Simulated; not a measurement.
```yaml
crystal:
  lattice:
    - [2.24094, -2.24094, 0.00000]
    - [2.24094, 2.24094, 0.00000]
    - [0.00000, 0.00000, 3.29104]
  atoms:
    - { symbol: Pt, position: [0.00000, 0.00000, 0.00000] }
    - { symbol: Pt, position: [0.50000, 0.50000, 0.50000] }
```

Space group I4/mmm; computed pressure about −23 GPa in this cell; PAW files of the earlier set (soft_1).

Level of theory: DFT LDA, scalar-relativistic, plane waves, PAW.

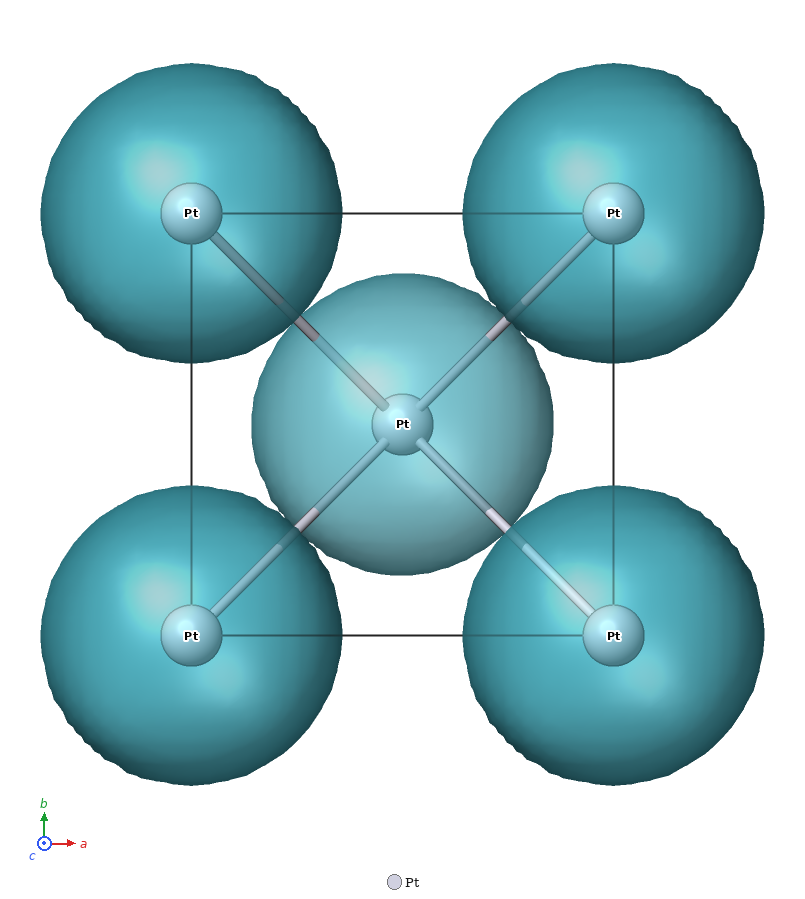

Pt. Isosurface of the valence electron density at 0.5 e/Å³ (cyan), seen along the c axis. Sticks mark near contacts.

The density is the valence pseudo-density of a PAW calculation; it isn't the true density close to the nuclei.

Question: What does this surface tell about the bonding?

Answer: At this value the density breaks into separate islands; it holds about 85 % of the electrons treated as valence (semicore included). It bridges none of the near contacts. It is pinched off along the shortest Pt–Pt (2.78 Å) contacts. On the grid the lowest density along these lines, outside the cores, is 0.36 e/Å³ (Pt–Pt, 2.78 Å).

Time and hardware: the LDA single point behind this took 7.2 s of wall time on one thread of Intel Xeon 6975P-C (Granite Rapids), with a peak memory of 0.48 GiB. Launch command: `dft run input.yaml --threads 1 --pin off --max-ram 2048MiB --backend cpu --events-out ev --progress --plain --runs-dir out`. The host was shared with other jobs. The program was a development build.
